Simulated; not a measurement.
## LiHfSe₂ (P-3m1): the states at the Fermi level

```
CELL_PARAMETERS angstrom
3.70598 0.00000 0.00000
-1.85299 3.20947 0.00000
0.00000 0.00000 6.59956
ATOMIC_POSITIONS crystal
Li 0.00000 0.00000 0.50000
Hf 0.00000 0.00000 0.00000
Se 0.33333 0.66667 0.24830
Se 0.66667 0.33333 0.75170
```

Computed with DFT PBE, spin-orbit coupling, plane waves, PAW; levels and slopes on a dense k mesh at the converged density. Non-magnetic. With an inversion centre and no moment every band is doubly degenerate; a pair is shown and named once. The levels come from a k mesh of 18×18×10 points. The geometry was not relaxed. The cell comes from a database of computed structures, not from a measurement.

Part 1: The sheets

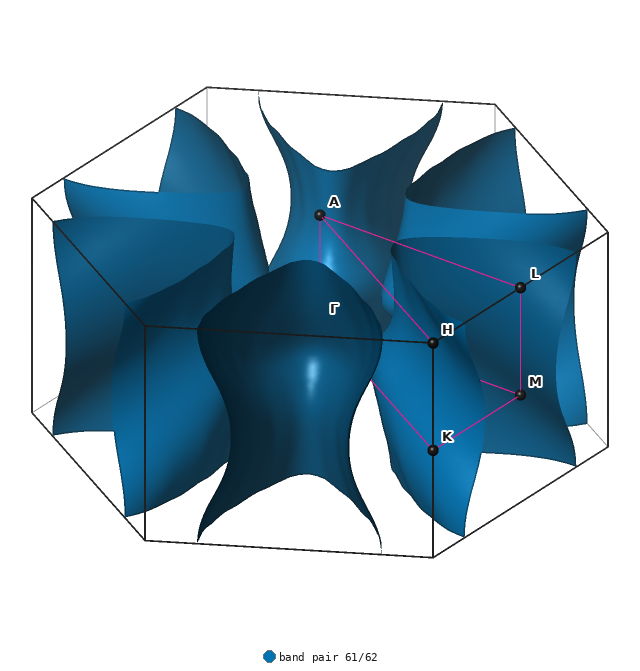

Fermi surface of this crystal. One band crosses. The brighter face of a sheet looks towards empty states.

Question: What does each sheet look like, and where are the electron and hole pockets?

Answer: One doubly degenerate band crosses the Fermi level.

Band pair 61/62: three open electron tubes parallel to Γ–A.

Question: How large are the density of states and the plasma frequency?

Answer: The density of states at the Fermi level is 1.4 states/eV per primitive cell. The intraband plasma frequencies along the cartesian axes x, y and z of the cell as given are 4.7, 4.7 and 1.7 eV.

Part 2: Weight on the atoms

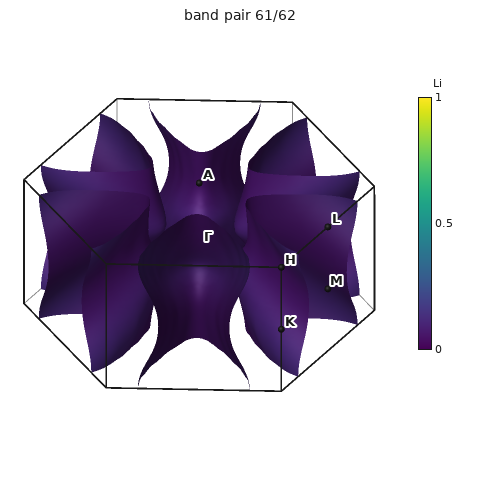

Fermi surface of this crystal, coloured by the weight of the states on Li (Voronoi cells).

Question: On which elements do the states at the Fermi level lie?

Answer: Band pair 61/62: Hf (60 %), Se (32 %) and Li (8 %).

Part 3: Cuts and bands

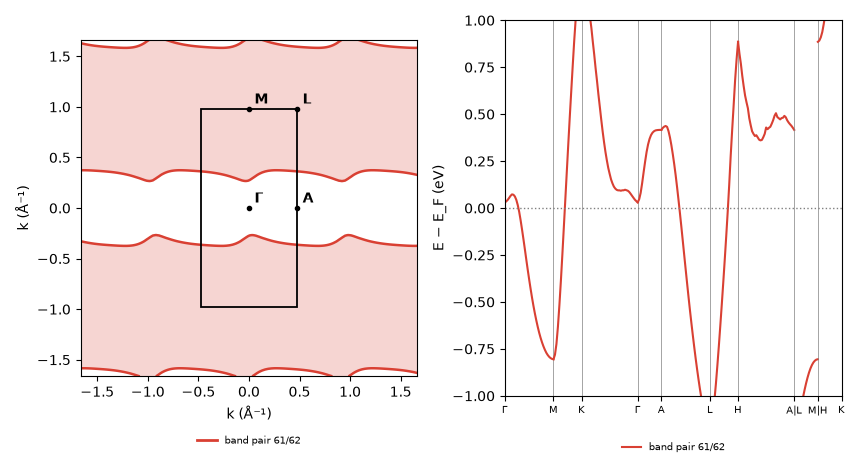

This crystal: cut through the Fermi surface in the plane through Γ, A and M, filled states shaded, and the bands that cross the Fermi level.

Question: Give each band's level at the labelled points, in eV from the Fermi level.

Answer:
```csv
band,Γ,A,K,H,M,L
band pair 61/62,+0.03,+0.42,above,+0.89,−0.81,below
```

Negative values are filled states; "above" and "below" lie outside the plotted window.

The mesh is coarse (steps of 0.11 Å⁻¹). Necks and pockets thinner than about two mesh steps aren't resolved, so separate pockets may in truth be joined.

Time for the whole run: 15 min on 1 thread of Arm Neoverse V1 (shared host), peak memory 1.7 GiB.
